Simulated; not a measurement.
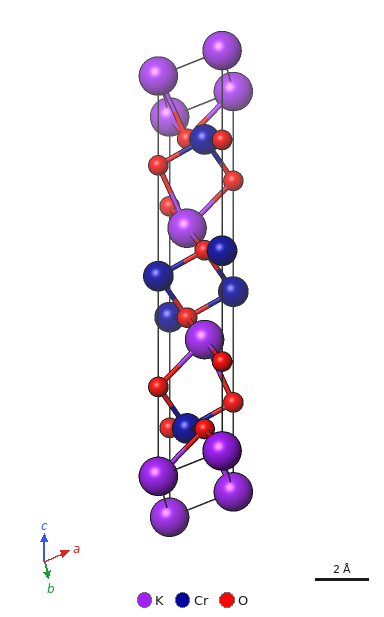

The figure gives a ball-and-stick picture of the atoms, viewed from a general direction. The edges of the conventional unit cell are marked.

Lattice: a = 3.06 Å, b = 3.06 Å, c = 17.66 Å, α = 90.00°, β = 90.00°, γ = 120.00°.

Bonding distances used: Cr–O up to 2.56 Å, K–O up to 3.31 Å (cut-off distances).

What composition does the cell have?

KCrO$_{2}$. The cell holds 3 K, 3 Cr, 6 O, counting shared atoms by their share.

What lattice type does the structure have?

Rhombohedral (trigonal R) lattice; the crystal system is trigonal.

Determine the space group.

R-3m (No. 166), with K on 3a, Cr on 3b and O on 6c.

The structure was taken from a structure as deposited in the Crystallography Open Database. Earlier steps of the study may have refined or changed the cell and positions. It went into a calculation with the program.

Time and hardware: the PBEsol+U single point behind this (4 atoms in its input) needed 7.9 s of wall time on 4 threads of Intel Xeon at 2.7 GHz, with a peak memory of 0.63 GiB. The host was shared, and the program was a development build.
